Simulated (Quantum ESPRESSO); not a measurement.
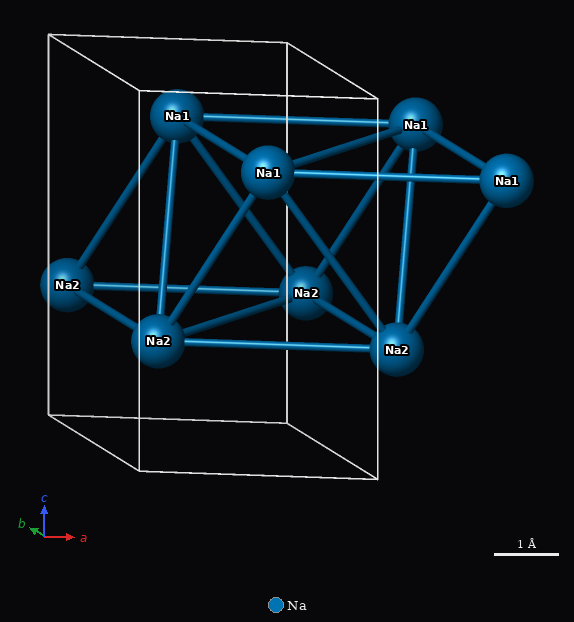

Fig. 1: The structure (ball-and-stick view of the cell of the calculation, repeated 2 × 2 × 1, seen slightly off an axis; atoms are numbered from 1 in the order of the input). An atom can appear more than once, as a periodic image.

**Na: band-structure run**

- system: Na (P6₃/mmc, 2 atoms in the cell)
- method: Kohn-Sham DFT of a periodic cell, PBEsol, GBRV 1.5 PBEsol, no spin polarisation (Quantum ESPRESSO 7.5)

The structure derives from an entry of the Crystallography Open Database.

The program's output
```
This program is part of the open-source Quantum ESPRESSO suite
     for quantum simulation of materials; please cite
         "P. Giannozzi et al., J. Phys.:Condens. Matter 21 395502 (2009);
         "P. Giannozzi et al., J. Phys.:Condens. Matter 29 465901 (2017);
         "P. Giannozzi et al., J. Chem. Phys. 152 154105 (2020);
          URL
     in publications or presentations arising from this work. More details at

     Message from routine setup:
     using ibrav=0 with symmetry is DISCOURAGED, use correct ibrav instead

     K-points division:     npool     =       2
     Subspace diagonalization in iterative solution of the eigenvalue problem:
     a serial algorithm will be used

     G-vector sticks info
     --------------------
     sticks:   dense  smooth     PW     G-vecs:    dense   smooth      PW
     Sum        1261     637    187                58871    20761    3357

     Using Slab Decomposition

     bravais-lattice index     =            0
     lattice parameter (alat)  =       8.0000  a.u.
     unit-cell volume          =     510.3592 (a.u.)^3
     number of atoms/cell      =            2
     number of atomic types    =            1
     number of electrons       =        18.00
     number of Kohn-Sham states=           15
     kinetic-energy cutoff     =      45.0000  Ry
     charge density cutoff     =     360.0000  Ry
     scf convergence threshold =      4.0E-10
     mixing beta               =       0.5000
     number of iterations used =            8  plain     mixing
     Exchange-correlation= SLA  PW   PSX  PSC
                           (   1   4  10   8   0   0   0)

     celldm(1)=   8.000000  celldm(2)=   0.000000  celldm(3)=   0.000000
     celldm(4)=   0.000000  celldm(5)=   0.000000  celldm(6)=   0.000000

     crystal axes: (cart. coord. in units of alat)
               a(1) = (   0.889825   0.000000   0.000000 )
               a(2) = (  -0.444912   0.770611   0.000000 )
               a(3) = (   0.000000   0.000000   1.453672 )

     reciprocal axes: (cart. coord. in units 2 pi/alat)
               b(1) = (  1.123817  0.648836 -0.000000 )
               b(2) = (  0.000000  1.297672  0.000000 )
               b(3) = (  0.000000 -0.000000  0.687913 )

     PseudoPot. # 1 for Na read from file:
     na_pbesol_v1.5.uspp.F.UPF
     Pseudo is Ultrasoft, Zval =  9.0
     Generated by new atomic code, or converted to UPF format
     Using radial grid of  819 points,  5 beta functions with:
                l(1) =   0
                l(2) =   0
                l(3) =   1
                l(4) =   1
                l(5) =   2
     Q(r) pseudized with  8 coefficients,  rinner =    1.250   1.250   1.250
                                                       1.250   1.250

     atomic species   valence    mass     pseudopotential
     Na                9.00    22.98980     Na( 1.00)

     24 Sym. Ops., with inversion, found (12 have fractional translation)

   Cartesian axes

     site n.     atom                  positions (alat units)
         1        Na     tau(   1) = (   0.4449124   0.2568703   1.0902539  )
         2        Na     tau(   2) = (  -0.0000000   0.5137406   0.3634180  )

     number of k points=    30  Fermi-Dirac smearing, width (Ry)=  0.0037
                       cart. coord. in units 2pi/alat
        k(    1) = (   0.0000000   0.0000000   0.0000000), wk =   0.0062500
        k(    2) = (   0.0000000   0.0000000   0.1375826), wk =   0.0125000
        k(    3) = (   0.0000000   0.0000000   0.2751653), wk =   0.0125000
        k(    4) = (   0.0000000   0.1622090   0.0000000), wk =   0.0375000
        k(    5) = (   0.0000000   0.1622090   0.1375826), wk =   0.0750000
        k(    6) = (   0.0000000   0.1622090   0.2751653), wk =   0.0750000
        k(    7) = (   0.0000000   0.3244180   0.0000000), wk =   0.0375000
        k(    8) = (   0.0000000   0.3244180   0.1375826), wk =   0.0750000
        k(    9) = (   0.0000000   0.3244180   0.2751653), wk =   0.0750000
        k(   10) = (   0.0000000   0.4866269   0.0000000), wk =   0.0375000
        k(   11) = (   0.0000000   0.4866269   0.1375826), wk =   0.0750000
        k(   12) = (   0.0000000   0.4866269   0.2751653), wk =   0.0750000
        k(   13) = (   0.0000000  -0.6488359   0.0000000), wk =   0.0187500
        k(   14) = (   0.0000000  -0.6488359   0.1375826), wk =   0.0375000
        k(   15) = (   0.0000000  -0.6488359   0.2751653), wk =   0.0375000
        k(   16) = (   0.1404771   0.2433135   0.0000000), wk =   0.0375000
        k(   17) = (   0.1404771   0.2433135   0.1375826), wk =   0.0750000
        k(   18) = (   0.1404771   0.2433135   0.2751653), wk =   0.0750000
        k(   19) = (   0.1404771   0.4055224   0.0000000), wk =   0.0750000
        k(   20) = (   0.1404771   0.4055224   0.1375826), wk =   0.1500000
        k(   21) = (   0.1404771   0.4055224   0.2751653), wk =   0.1500000
        k(   22) = (   0.1404771   0.5677314   0.0000000), wk =   0.0750000
        k(   23) = (   0.1404771   0.5677314   0.1375826), wk =   0.1500000
        k(   24) = (   0.1404771   0.5677314   0.2751653), wk =   0.1500000
        k(   25) = (   0.2809542   0.4866269   0.0000000), wk =   0.0375000
        k(   26) = (   0.2809542   0.4866269   0.1375826), wk =   0.0750000
        k(   27) = (   0.2809542   0.4866269   0.2751653), wk =   0.0750000
        k(   28) = (   0.2809542   0.6488359   0.0000000), wk =   0.0375000
        k(   29) = (   0.2809542   0.6488359   0.1375826), wk =   0.0750000
        k(   30) = (   0.2809542   0.6488359   0.2751653), wk =   0.0750000

     Dense  grid:    58871 G-vectors     FFT dimensions: (  45,  45,  72)

     Smooth grid:    20761 G-vectors     FFT dimensions: (  32,  32,  50)

     Initial potential from superposition of free atoms

     starting charge      17.9871, renormalised to      18.0000
     Starting wfcs are   10 randomized atomic wfcs +    5 random wfcs

     Self-consistent Calculation

     iteration #  1     ecut=    45.00 Ry     beta= 0.50
     Davidson diagonalization with overlap
     ethr =  1.00E-02,  avg # of iterations =  6.5

     Threshold (ethr) on eigenvalues was too large:
     Diagonalizing with lowered threshold

     Davidson diagonalization with overlap
     c_bands:  1 eigenvalues not converged
     ethr =  1.01E-05,  avg # of iterations =  9.1

     total energy              =    -190.32862323 Ry
     estimated scf accuracy    <       0.00179520 Ry

     iteration #  2     ecut=    45.00 Ry     beta= 0.50
     Davidson diagonalization with overlap
     ethr =  9.97E-06,  avg # of iterations =  1.2

     total energy              =    -190.32863277 Ry
     estimated scf accuracy    <       0.00030693 Ry

     iteration #  3     ecut=    45.00 Ry     beta= 0.50
     Davidson diagonalization with overlap
     ethr =  1.71E-06,  avg # of iterations =  2.0

     total energy              =    -190.32862736 Ry
     estimated scf accuracy    <       0.00002915 Ry

     iteration #  4     ecut=    45.00 Ry     beta= 0.50
     Davidson diagonalization with overlap
     ethr =  1.62E-07,  avg # of iterations =  1.0

     total energy              =    -190.32862264 Ry
     estimated scf accuracy    <       0.00000079 Ry

     iteration #  5     ecut=    45.00 Ry     beta= 0.50
     Davidson diagonalization with overlap
     ethr =  4.37E-09,  avg # of iterations =  2.0

     total energy              =    -190.32862135 Ry
     estimated scf accuracy    <       0.00000012 Ry

     iteration #  6     ecut=    45.00 Ry     beta= 0.50
     Davidson diagonalization with overlap
     ethr =  6.40E-10,  avg # of iterations =  2.0

     total energy              =    -190.32862100 Ry
     estimated scf accuracy    <       0.00000001 Ry

     iteration #  7     ecut=    45.00 Ry     beta= 0.50
     Davidson diagonalization with overlap
     ethr =  6.45E-11,  avg # of iterations =  2.0

     End of self-consistent calculation

          k = 0.0000 0.0000 0.0000 (  2611 PWs)   bands (ev):

   -51.2720 -51.2703 -23.3752 -23.3470 -23.3470 -23.3424 -23.3424 -23.3424
    -1.7445   2.0299   2.4361  11.3563  11.3563  11.7067  11.7067

          k = 0.0000 0.0000 0.1376 (  2623 PWs)   bands (ev):

   -51.2718 -51.2705 -23.3721 -23.3466 -23.3466 -23.3456 -23.3428 -23.3428
    -1.5808   0.8160   3.9297  10.4461  11.4787  11.4787  11.7951

          k = 0.0000 0.0000 0.2752 (  2599 PWs)   bands (ev):

   -51.2714 -51.2709 -23.3639 -23.3538 -23.3454 -23.3454 -23.3440 -23.3440
    -1.0926  -0.2888   5.8739   8.0725  11.7950  11.7956  11.9627

          k = 0.0000 0.1622 0.0000 (  2617 PWs)   bands (ev):

   -51.2717 -51.2702 -23.3736 -23.3506 -23.3481 -23.3461 -23.3431 -23.3430
    -1.5171   2.2332   2.6572   8.7619  10.2174  10.5580  12.1284

          k = 0.0000 0.1622 0.1376 (  2617 PWs)   bands (ev):

   -51.2716 -51.2703 -23.3709 -23.3500 -23.3483 -23.3477 -23.3442 -23.3435
    -1.3540   1.0326   4.1348   8.8922  10.3508  10.4614  10.5888

          k = 0.0000 0.1622 0.2752 (  2601 PWs)   bands (ev):

   -51.2712 -51.2707 -23.3638 -23.3551 -23.3483 -23.3464 -23.3462 -23.3448
    -0.8679  -0.0674   6.0631   8.2173   9.3486   9.9438  10.7504

          k = 0.0000 0.3244 0.0000 (  2613 PWs)   bands (ev):

   -51.2712 -51.2700 -23.3693 -23.3594 -23.3549 -23.3508 -23.3450 -23.3446
    -0.8406   2.8445   3.2928   6.1380   9.0987   9.2844   9.4576

          k = 0.0000 0.3244 0.1376 (  2613 PWs)   bands (ev):

   -51.2711 -51.2701 -23.3684 -23.3580 -23.3563 -23.3502 -23.3459 -23.3452
    -0.6796   1.6764   4.7080   6.3100   8.2730   9.4194   9.8303

          k = 0.0000 0.3244 0.2752 (  2608 PWs)   bands (ev):

   -51.2708 -51.2704 -23.3656 -23.3613 -23.3531 -23.3487 -23.3487 -23.3468
    -0.1994   0.5913   6.3244   6.9907   7.3369   8.8604   9.8252

          k = 0.0000 0.4866 0.0000 (  2605 PWs)   bands (ev):

   -51.2706 -51.2698 -23.3683 -23.3639 -23.3636 -23.3534 -23.3480 -23.3463
     0.2685   3.5543   3.8682   4.6431   7.1736   7.5230   8.7241

          k = 0.0000 0.4866 0.1376 (  2596 PWs)   bands (ev):

   -51.2705 -51.2698 -23.3706 -23.3657 -23.3594 -23.3527 -23.3481 -23.3470
     0.4262   2.7090   3.8950   5.8514   6.1260   8.6191   8.8587

          k = 0.0000 0.4866 0.2752 (  2590 PWs)   bands (ev):

   -51.2703 -51.2701 -23.3713 -23.3692 -23.3537 -23.3510 -23.3496 -23.3488
     0.8963   1.6681   4.3409   5.0832   7.6793   9.2631   9.2671

          k = 0.0000-0.6488 0.0000 (  2586 PWs)   bands (ev):

   -51.2703 -51.2697 -23.3721 -23.3671 -23.3607 -23.3545 -23.3501 -23.3470
     1.7251   1.8430   5.3049   5.3148   5.7870   6.0259   8.5375

          k = 0.0000-0.6488 0.1376 (  2604 PWs)   bands (ev):

   -51.2702 -51.2698 -23.3736 -23.3691 -23.3578 -23.3538 -23.3496 -23.3477
     1.8725   1.9964   4.1812   4.3302   7.1713   7.1942   8.6719

          k = 0.0000-0.6488 0.2752 (  2602 PWs)   bands (ev):

   -51.2701 -51.2699 -23.3744 -23.3726 -23.3530 -23.3519 -23.3500 -23.3496
     2.2972   2.4203   3.1820   3.3221   8.5595   8.9269   9.0754

          k = 0.1405 0.2433 0.0000 (  2621 PWs)   bands (ev):

   -51.2714 -51.2700 -23.3706 -23.3558 -23.3538 -23.3490 -23.3449 -23.3444
    -1.0651   2.6405   3.0879   7.3495   7.7852  10.7732  11.0581

          k = 0.1405 0.2433 0.1376 (  2615 PWs)   bands (ev):

   -51.2712 -51.2701 -23.3689 -23.3548 -23.3546 -23.3495 -23.3454 -23.3451
    -0.9035   1.4629   4.5320   7.4851   7.9139   9.8494   9.8983

          k = 0.1405 0.2433 0.2752 (  2607 PWs)   bands (ev):

   -51.2709 -51.2705 -23.3645 -23.3589 -23.3517 -23.3495 -23.3470 -23.3467
    -0.4214   0.3727   6.4018   7.8582   8.1578   8.3496   9.1438

          k = 0.1405 0.4055 0.0000 (  2599 PWs)   bands (ev):

   -51.2708 -51.2698 -23.3656 -23.3639 -23.3609 -23.3529 -23.3475 -23.3469
    -0.1724   3.4581   3.8386   5.1520   6.7523   8.4172   9.2847

          k = 0.1405 0.4055 0.1376 (  2600 PWs)   bands (ev):

   -51.2707 -51.2699 -23.3680 -23.3629 -23.3589 -23.3530 -23.3483 -23.3467
    -0.0134   2.3092   4.9262   5.5936   6.7836   7.6697   9.0988

          k = 0.1405 0.4055 0.2752 (  2602 PWs)   bands (ev):

   -51.2704 -51.2701 -23.3682 -23.3658 -23.3542 -23.3523 -23.3495 -23.3479
     0.4609   1.2414   5.5374   6.2406   6.9759   7.7828   8.2772

          k = 0.1405 0.5677 0.0000 (  2589 PWs)   bands (ev):

   -51.2703 -51.2697 -23.3701 -23.3653 -23.3608 -23.3560 -23.3501 -23.3492
     1.1387   2.8297   4.6911   5.2060   6.1791   6.3442   7.6451

          k = 0.1405 0.5677 0.1376 (  2599 PWs)   bands (ev):

   -51.2702 -51.2698 -23.3715 -23.3674 -23.3585 -23.3547 -23.3508 -23.3485
     1.2934   2.9356   3.6786   5.2363   6.1934   7.0665   8.4989

          k = 0.1405 0.5677 0.2752 (  2594 PWs)   bands (ev):

   -51.2701 -51.2699 -23.3725 -23.3708 -23.3558 -23.3533 -23.3507 -23.3484
     1.7526   2.4876   3.5375   4.2516   6.8642   7.5993   8.8684

          k = 0.2810 0.4866 0.0000 (  2610 PWs)   bands (ev):

   -51.2703 -51.2697 -23.3666 -23.3646 -23.3608 -23.3570 -23.3525 -23.3501
     0.9228   4.1097   4.2330   4.4852   5.5629   7.7287   7.8705

          k = 0.2810 0.4866 0.1376 (  2594 PWs)   bands (ev):

   -51.2702 -51.2698 -23.3677 -23.3671 -23.3582 -23.3571 -23.3526 -23.3487
     1.0785   3.3044   4.3745   4.6246   6.3673   6.9479   7.1221

          k = 0.2810 0.4866 0.2752 (  2592 PWs)   bands (ev):

   -51.2701 -51.2699 -23.3696 -23.3688 -23.3581 -23.3565 -23.3503 -23.3482
     1.5418   2.2995   4.7700   4.9677   5.7870   6.0070   8.6467

          k = 0.2810 0.6488 0.0000 (  2578 PWs)   bands (ev):

   -51.2700 -51.2698 -23.3681 -23.3632 -23.3608 -23.3573 -23.3549 -23.3529
     2.3484   2.4873   4.0485   5.9153   5.9453   6.3166   7.4072

          k = 0.2810 0.6488 0.1376 (  2587 PWs)   bands (ev):

   -51.2700 -51.2698 -23.3687 -23.3656 -23.3625 -23.3563 -23.3536 -23.3505
     2.4946   2.6340   4.1077   4.7978   5.2274   6.5938   7.9066

          k = 0.2810 0.6488 0.2752 (  2603 PWs)   bands (ev):

   -51.2699 -51.2699 -23.3699 -23.3689 -23.3614 -23.3587 -23.3497 -23.3486
     2.9138   3.0308   3.8017   3.8224   5.0007   5.6416   9.8065

     the Fermi energy is     1.4431 ev

!    total energy              =    -190.32862087 Ry
     estimated scf accuracy    <          6.3E-11 Ry
     smearing contrib. (-TS)   =      -0.00049015 Ry
     internal energy E=F+TS    =    -190.32813073 Ry

     The total energy is F=E-TS. E is the sum of the following terms:
     one-electron contribution =    -178.00765175 Ry
     hartree contribution      =      89.56118621 Ry
     xc contribution           =     -28.11578994 Ry
     ewald contribution        =     -73.76587525 Ry

     convergence has been achieved in   7 iterations

     Forces acting on atoms (cartesian axes, Ry/au):

     atom    1 type  1   force =    -0.00000000   -0.00000000    0.00000000
     atom    2 type  1   force =    -0.00000000    0.00000000    0.00000000

     Total force =     0.000000     Total SCF correction =     0.000000

     Computing stress (Cartesian axis) and pressure

          total   stress  (Ry/bohr**3)                   (kbar)     P=       -3.01
  -0.00001503  -0.00000000   0.00000000           -2.21       -0.00        0.00
  -0.00000000  -0.00001503  -0.00000000           -0.00       -2.21       -0.00
   0.00000000   0.00000000  -0.00003125            0.00        0.00       -4.60

=------------------------------------------------------------------------------=
   JOB DONE.
=------------------------------------------------------------------------------=
```

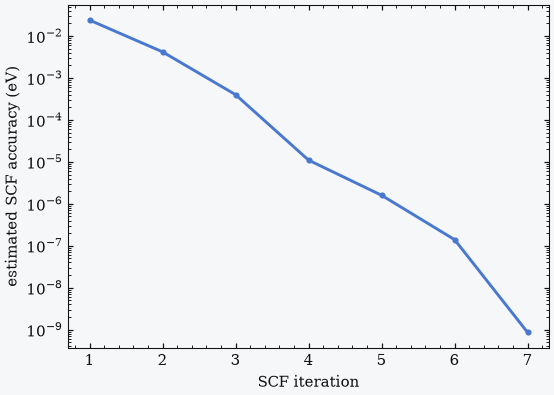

Fig. 2: Convergence of the self-consistent field: estimated SCF accuracy against the iteration. The field takes 7 iterations in all.

This output came from the following input.

Input
```
&CONTROL
  calculation = 'scf'
  prefix = 'pwscf'
  outdir = './tmp'
  pseudo_dir = './pseudo'
  tprnfor = .true.
  tstress = .true.
  disk_io = 'low'
/
&SYSTEM
  ibrav = 0
  celldm(1) = 8
  nat = 2
  ntyp = 1
  ecutwfc = 45
  ecutrho = 360
  nbnd = 15
  occupations = 'smearing'
  smearing = 'fd'
  degauss = 0.00367493
/
&ELECTRONS
  conv_thr = 4d-10
  electron_maxstep = 120
  mixing_beta = 0.5
/
ATOMIC_SPECIES
Na    22.9898 na_pbesol_v1.5.uspp.F.UPF
CELL_PARAMETERS alat
  0.8898247889332   0.0000000000000   0.0000000000000
 -0.4449123944666   0.7706108721436   0.0000000000000
  0.0000000000000   0.0000000000000   1.4536718213684
ATOMIC_POSITIONS crystal
Na     0.6666666667    0.3333333333    0.7500000000
Na     0.3333333333    0.6666666667    0.2500000000
K_POINTS automatic
8 8 5 0 0 0
```

File bands.in
```
&CONTROL
  calculation = 'bands'
  prefix = 'pwscf'
  outdir = './tmp'
  pseudo_dir = './pseudo'
  disk_io = 'low'
  verbosity = 'high'
/
&SYSTEM
  ibrav = 0
  celldm(1) = 8
  nat = 2
  ntyp = 1
  ecutwfc = 45
  ecutrho = 360
  nbnd = 15
  occupations = 'smearing'
  smearing = 'fd'
  degauss = 0.00367493
/
&ELECTRONS
  conv_thr = 1d-08
  electron_maxstep = 120
  mixing_beta = 0.5
  diago_full_acc = .true.
  startingwfc = 'random'
/
ATOMIC_SPECIES
Na    22.9898 na_pbesol_v1.5.uspp.F.UPF
CELL_PARAMETERS alat
  0.8898247889332   0.0000000000000   0.0000000000000
 -0.4449123944666   0.7706108721436   0.0000000000000
  0.0000000000000   0.0000000000000   1.4536718213684
ATOMIC_POSITIONS crystal
Na     0.6666666667    0.3333333333    0.7500000000
Na     0.3333333333    0.6666666667    0.2500000000
K_POINTS crystal
60
 0.0000000000  0.0000000000  0.0000000000 1
 0.0625000000  0.0000000000  0.0000000000 1
 0.1250000000  0.0000000000  0.0000000000 1
 0.1875000000  0.0000000000  0.0000000000 1
 0.2500000000  0.0000000000  0.0000000000 1
 0.3125000000  0.0000000000  0.0000000000 1
 0.3750000000  0.0000000000  0.0000000000 1
 0.4375000000  0.0000000000  0.0000000000 1
 0.5000000000  0.0000000000  0.0000000000 1
 0.4583333333  0.0833333333  0.0000000000 1
 0.4166666667  0.1666666667  0.0000000000 1
 0.3750000000  0.2500000000  0.0000000000 1
 0.3333333333  0.3333333333  0.0000000000 1
 0.2962962963  0.2962962963  0.0000000000 1
 0.2592592593  0.2592592593  0.0000000000 1
 0.2222222222  0.2222222222  0.0000000000 1
 0.1851851852  0.1851851852  0.0000000000 1
 0.1481481481  0.1481481481  0.0000000000 1
 0.1111111111  0.1111111111  0.0000000000 1
 0.0740740741  0.0740740741  0.0000000000 1
 0.0370370370  0.0370370370  0.0000000000 1
 0.0000000000  0.0000000000  0.0000000000 1
 0.0000000000  0.0000000000  0.1250000000 1
 0.0000000000  0.0000000000  0.2500000000 1
 0.0000000000  0.0000000000  0.3750000000 1
 0.0000000000  0.0000000000  0.5000000000 1
 0.0625000000  0.0000000000  0.5000000000 1
 0.1250000000  0.0000000000  0.5000000000 1
 0.1875000000  0.0000000000  0.5000000000 1
 0.2500000000  0.0000000000  0.5000000000 1
 0.3125000000  0.0000000000  0.5000000000 1
 0.3750000000  0.0000000000  0.5000000000 1
 0.4375000000  0.0000000000  0.5000000000 1
 0.5000000000  0.0000000000  0.5000000000 1
 0.4666666667  0.0666666667  0.5000000000 1
 0.4333333333  0.1333333333  0.5000000000 1
 0.4000000000  0.2000000000  0.5000000000 1
 0.3666666667  0.2666666667  0.5000000000 1
 0.3333333333  0.3333333333  0.5000000000 1
 0.3000000000  0.3000000000  0.5000000000 1
 0.2666666667  0.2666666667  0.5000000000 1
 0.2333333333  0.2333333333  0.5000000000 1
 0.2000000000  0.2000000000  0.5000000000 1
 0.1666666667  0.1666666667  0.5000000000 1
 0.1333333333  0.1333333333  0.5000000000 1
 0.1000000000  0.1000000000  0.5000000000 1
 0.0666666667  0.0666666667  0.5000000000 1
 0.0333333333  0.0333333333  0.5000000000 1
 0.0000000000  0.0000000000  0.5000000000 1
 0.5000000000  0.0000000000  0.5000000000 1
 0.5000000000  0.0000000000  0.3750000000 1
 0.5000000000  0.0000000000  0.2500000000 1
 0.5000000000  0.0000000000  0.1250000000 1
 0.5000000000  0.0000000000  0.0000000000 1
 0.3333333333  0.3333333333  0.0000000000 1
 0.3333333333  0.3333333333  0.1000000000 1
 0.3333333333  0.3333333333  0.2000000000 1
 0.3333333333  0.3333333333  0.3000000000 1
 0.3333333333  0.3333333333  0.4000000000 1
 0.3333333333  0.3333333333  0.5000000000 1
```

Run as:
```bash
OMP_NUM_THREADS=1 mpirun -n 2 pw.x -nk 2 -in pw.in > pw.out
OMP_NUM_THREADS=1 mpirun -n 2 pw.x -nk 2 -in bands.in > bands.out
```

Key numbers

| quantity | value |
| --- | --- |
| outcome | converged |
| space group (tolerance 0.01 Å) | P6₃/mmc (194) |
| electrons treated | 18 |
| free energy | −2589.5528 eV |
| Fermi energy | 1.443 eV |
| gap on the k-point mesh | none (metallic) |
| pressure | −0.30 GPa |
| largest force (length of the vector) | under 0.001 eV/Å |
| hardware | 2 threads of Arm Neoverse V1, 24 GiB of memory available, shared host |
| wall time | 20 s (CPU time 40 s) |
| peak memory | 0.24 GiB |
